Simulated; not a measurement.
## Density-of-states calculation of SrMn2As2 (part 2 of 2)

Continued. System: SrMn2As2 (P-3m1, 5 atoms in the cell). Method: DFT PBE, spin-orbit coupling, plane waves, PAW; cutoff 420 eV, 8×8×4 k-mesh, Gaussian smearing of 0.05 eV. The structure derives from a Materials Project entry.

Geometry of the input (Å; fractional positions):
```
4.2243  0.0000  0.0000
-2.1121  3.6583  0.0000
0.0000  0.0000  7.2721
As 0.6667  0.3333  0.7241
As 0.3333  0.6667  0.2759
Mn 0.6667  0.3333  0.3888
Mn 0.3333  0.6667  0.6112
Sr 0.0000  0.0000  0.0000
```

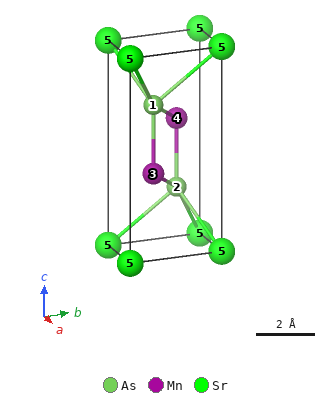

**Figure 1.** The input geometry (ball-and-stick view of the cell of the calculation, seen slightly off an axis; atoms are numbered from 1 in the order of the input). An atom can appear more than once, as a periodic image.

Output, continued:
```
--- Forces (eV/Å), atoms counted from 1 ---
  atom   1  As    -0.00000000     0.00000000    -0.00512263
  atom   2  As     0.00000000    -0.00000000     0.00512263
  atom   3  Mn     0.00000000     0.00000000     0.00698384
  atom   4  Mn     0.00000000    -0.00000000    -0.00698384
  atom   5  Sr     0.00000000    -0.00000000     0.00000000
  max |Σ_I F_I| component: 1.73e-18 eV/Å
--- Stress (GPa, compression-positive) ---
        0.021498       0.000000       0.000000
        0.000000       0.021498       0.000000
        0.000000       0.000000      -0.025320
  P = ⅓ Tr σ = 0.0059 GPa (0.059 kbar)
--- Band table (eV; the first three rows and the last of 52) ---
  k-point 0: bands = ["-71.0013", "-71.0013", "-67.0418", "-67.0418", "-40.3320", "-40.3320", "-39.7283", "-39.7283", "-39.4067", "-39.4067", "-36.1690", "-36.1690", "-35.8441", "-35.8441", "-35.4366", "-35.4366", "-25.2202", "-25.2202", "-25.2100", "-25.2100", "-25.2091", "-25.2091", "-25.2088", "-25.2088", "-25.1135", "-25.1135", "-24.4967", "-24.4967", "-24.4862", "-24.4862", "-24.4856", "-24.4856", "-24.4846", "-24.4846", "-24.4791", "-24.4791", "-24.4783", "-24.4783", "-7.9301", "-7.9301", "-6.8414", "-6.8414", "-6.7373", "-6.7373", "-1.3573", "-1.3573", "-0.3255", "-0.3255", "5.6199", "5.6199", "6.5418", "6.5418", "6.5490", "6.5490", "6.8856", "6.8856", "7.2206", "7.2206", "7.2790", "7.2790", "8.4598", "8.4598", "8.5563", "8.5563", "9.6344", "9.6344", "10.4456", "10.4456", "10.4988", "10.4988", "11.3058", "11.3058", "11.3355", "11.3355", "11.6671", "11.6671", "12.1963", "12.1963", "12.8789", "12.8789", "12.9249", "12.9249", "12.9581", "12.9581"]
  k-point 1: bands = ["-71.0013", "-71.0013", "-67.0418", "-67.0418", "-40.3320", "-40.3320", "-39.7284", "-39.7284", "-39.4067", "-39.4067", "-36.1690", "-36.1690", "-35.8441", "-35.8441", "-35.4365", "-35.4365", "-25.2202", "-25.2202", "-25.2101", "-25.2101", "-25.2091", "-25.2091", "-25.2087", "-25.2087", "-25.1135", "-25.1135", "-24.4967", "-24.4967", "-24.4862", "-24.4862", "-24.4856", "-24.4856", "-24.4846", "-24.4846", "-24.4791", "-24.4791", "-24.4783", "-24.4783", "-7.9305", "-7.9305", "-6.8428", "-6.8428", "-6.7373", "-6.7373", "-1.2459", "-1.2459", "-0.4726", "-0.4726", "5.7954", "5.7954", "6.5317", "6.5317", "6.5407", "6.5407", "6.8479", "6.8479", "7.2226", "7.2226", "7.2773", "7.2773", "8.5119", "8.5119", "8.6116", "8.6116", "9.2984", "9.2984", "10.3630", "10.3630", "10.4135", "10.4135", "11.3183", "11.3183", "11.3665", "11.3665", "11.4659", "11.4659", "12.6498", "12.6498", "12.6980", "12.6980", "12.7217", "12.7217", "13.3348", "13.3348"]
  k-point 2: bands = ["-71.0013", "-71.0013", "-67.0418", "-67.0418", "-40.3320", "-40.3320", "-39.7284", "-39.7284", "-39.4067", "-39.4067", "-36.1690", "-36.1690", "-35.8441", "-35.8441", "-35.4365", "-35.4365", "-25.2202", "-25.2202", "-25.2101", "-25.2101", "-25.2091", "-25.2091", "-25.2087", "-25.2087", "-25.1135", "-25.1135", "-24.4967", "-24.4967", "-24.4862", "-24.4862", "-24.4856", "-24.4856", "-24.4846", "-24.4846", "-24.4791", "-24.4791", "-24.4783", "-24.4783", "-7.9310", "-7.9310", "-6.8442", "-6.8442", "-6.7373", "-6.7373", "-1.0654", "-1.0654", "-0.6877", "-0.6877", "6.0107", "6.0107", "6.5217", "6.5217", "6.5325", "6.5325", "6.7770", "6.7770", "7.2246", "7.2246", "7.2758", "7.2758", "8.5666", "8.5666", "8.6707", "8.6707", "8.9992", "8.9992", "10.2751", "10.2751", "10.3228", "10.3228", "11.3470", "11.3470", "11.4158", "11.4158", "11.4337", "11.4337", "12.5206", "12.5206", "12.5224", "12.5224", "12.8676", "12.8676", "13.2713", "13.2713"]
  k-point 51: bands = ["-71.0012", "-71.0012", "-67.0418", "-67.0418", "-40.3325", "-40.3325", "-39.7284", "-39.7284", "-39.4075", "-39.4075", "-36.1697", "-36.1697", "-35.8439", "-35.8439", "-35.4373", "-35.4373", "-25.2219", "-25.2219", "-25.2135", "-25.2135", "-25.2095", "-25.2095", "-25.2088", "-25.2088", "-25.0955", "-25.0955", "-24.4963", "-24.4963", "-24.4856", "-24.4856", "-24.4854", "-24.4854", "-24.4841", "-24.4841", "-24.4793", "-24.4793", "-24.4781", "-24.4781", "-7.9962", "-7.9962", "-6.9107", "-6.9107", "-6.8327", "-6.8327", "-0.3578", "-0.3578", "-0.2032", "-0.2032", "5.7668", "5.7668", "5.9627", "5.9627", "6.5632", "6.5632", "6.9121", "6.9121", "7.0989", "7.0989", "7.4923", "7.4923", "7.5612", "7.5612", "8.1581", "8.1581", "8.2957", "8.2957", "8.6464", "8.6464", "8.9164", "8.9164", "10.7889", "10.7889", "11.0026", "11.0026", "11.3061", "11.3061", "11.7854", "11.7854", "11.9807", "11.9807", "13.3113", "13.3113", "13.7934", "13.7934"]
--- Löwdin populations: 5 sites ---
  site symbol       q [e]
     0     As     16.2101
     1     As     16.2101
     2     Mn     14.2414
     3     Mn     14.2414
     4     Sr      8.4315
  spilling = 0.009507 (of n_electrons = 70.000000)
```

File populations.tsv:
```
# site	symbol	l	j	q
# orbitals = lowdin
# n_electrons = 70.000000
# spilling = 0.009507
0	As	0_4S	0.5	1.744706
0	As	1_4P	0.5	1.505622
0	As	1_4P	1.5	2.961028
0	As	2_3D	1.5	3.999527
0	As	2_3D	2.5	5.999223
1	As	0_4S	0.5	1.744706
1	As	1_4P	0.5	1.505622
1	As	1_4P	1.5	2.961028
1	As	2_3D	1.5	3.999527
1	As	2_3D	2.5	5.999223
2	Mn	0_3S	0.5	1.998873
2	Mn	0_4S	0.5	0.570565
2	Mn	1_3P	0.5	1.998902
2	Mn	1_3P	1.5	3.997701
2	Mn	2_3D	1.5	2.311560
2	Mn	2_3D	2.5	3.363819
3	Mn	0_3S	0.5	1.998873
3	Mn	0_4S	0.5	0.570565
3	Mn	1_3P	0.5	1.998902
3	Mn	1_3P	1.5	3.997701
3	Mn	2_3D	1.5	2.311560
3	Mn	2_3D	2.5	3.363819
4	Sr	0_4S	0.5	1.975652
4	Sr	0_5S	0.5	0.470328
4	Sr	1_4P	0.5	1.995610
4	Sr	1_4P	1.5	3.989875
```

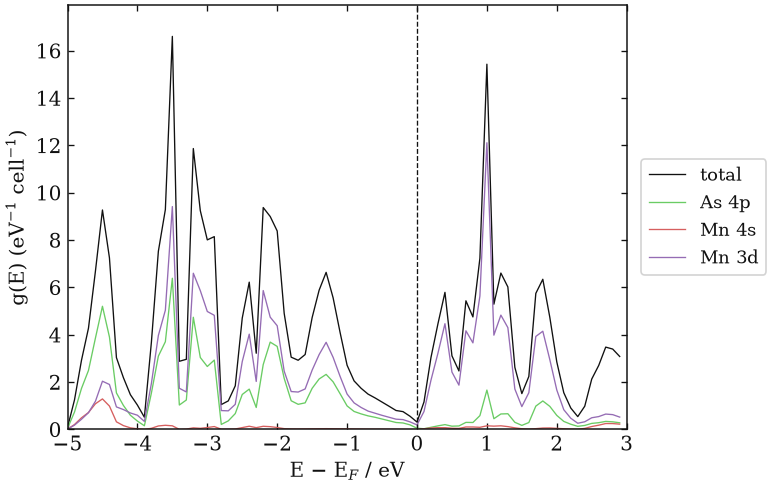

**Figure 2.** Density of states (projected on Löwdin-orthogonalised atomic shells), with energies from the Fermi level. There are states at the Fermi level: a metal at this level of theory.

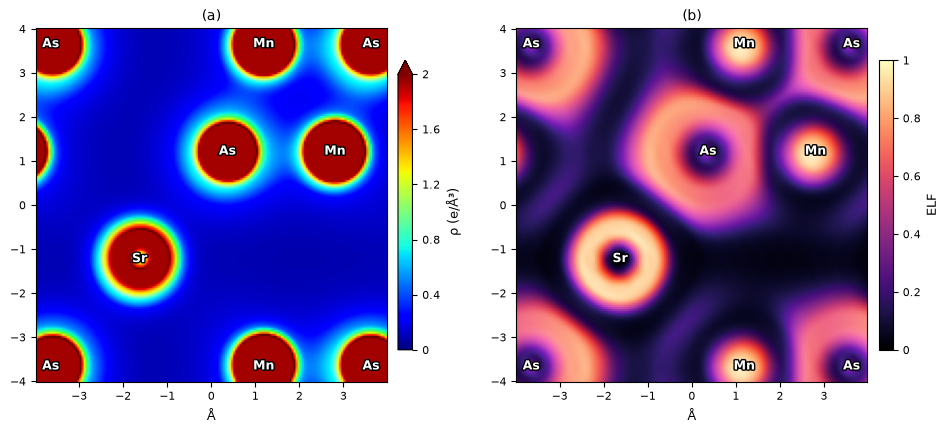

**Figure 3.** (a) valence charge density (pseudo); (b) electron localisation function on the (110) plane of the calculation cell. Atoms in the plane: As, Mn and Sr. Mn–As (2.44 Å): ρ is about 0.46 e/Å³ halfway; the ELF is about 0.45 at the midpoint; a polar contact without a shared pair, in a metal. Sr–As (3.16 Å): ρ is about 0.14 e/Å³ halfway; the ELF peaks at about 0.70 in the valence shell of As, 1.1 Å from its nucleus, and drops to about 0.10 between the two atoms (no shared pair; the contact is polar). Mn–As (2.57 Å): ρ is about 0.37 e/Å³ halfway; the ELF is about 0.50 at the midpoint; no shared pair; the contact is polar. Away from the nuclei the density in this plane falls to 0.02 e/Å³ at its lowest. The strong features right at Mn and Sr lie inside the PAW spheres (semicore, d or f shells) and say nothing about bonding. In a PAW calculation such maps are meaningful between the atoms, not at the nuclei.

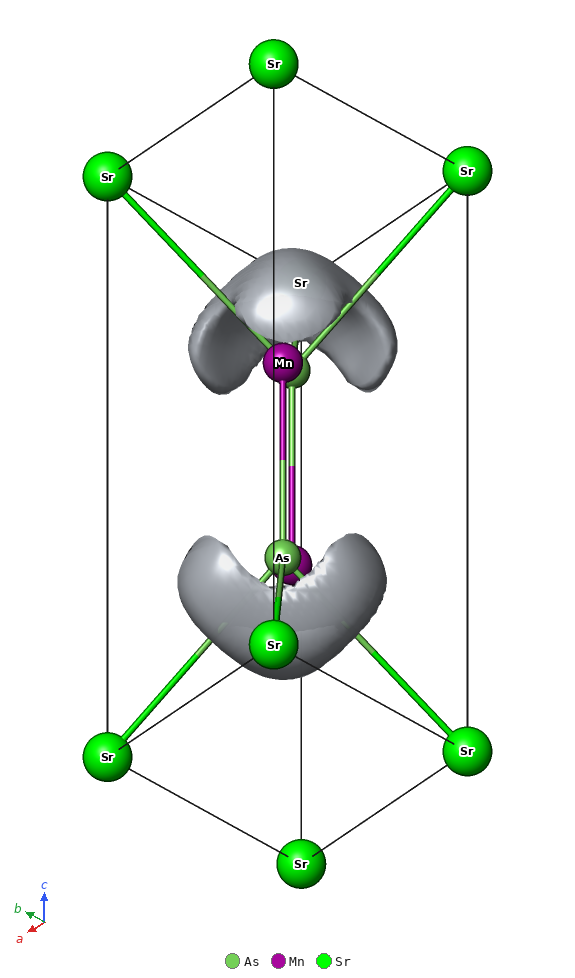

**Figure 4.** Isosurface of the electron localisation function at 0.7 (grey), seen at an oblique angle. Core shells and regions of very low density are left out. Sticks mark near contacts. The outline is the calculation cell. Profiles from the grid: Mn–As (2.44 Å): the ELF is about 0.45 at the midpoint; a polar contact without a shared pair, in a metal. Sr–As (3.16 Å): the ELF peaks at about 0.70 in the valence shell of As, 1.1 Å from its nucleus, and drops to about 0.10 between the two atoms (a polar contact without a shared pair, in a metal).

The PBE single point with spin-orbit coupling behind this (5 atoms in its input) took 77 s of wall time on 4 threads of Arm Neoverse V2, with a peak memory of 1.6 GiB. The command was `dft run input.yaml --threads 4 --pin off --max-ram 7168MiB --backend cpu --events-out ev --progress --plain --runs-dir out`. The host was shared, so the time is rough. The program was a development build.
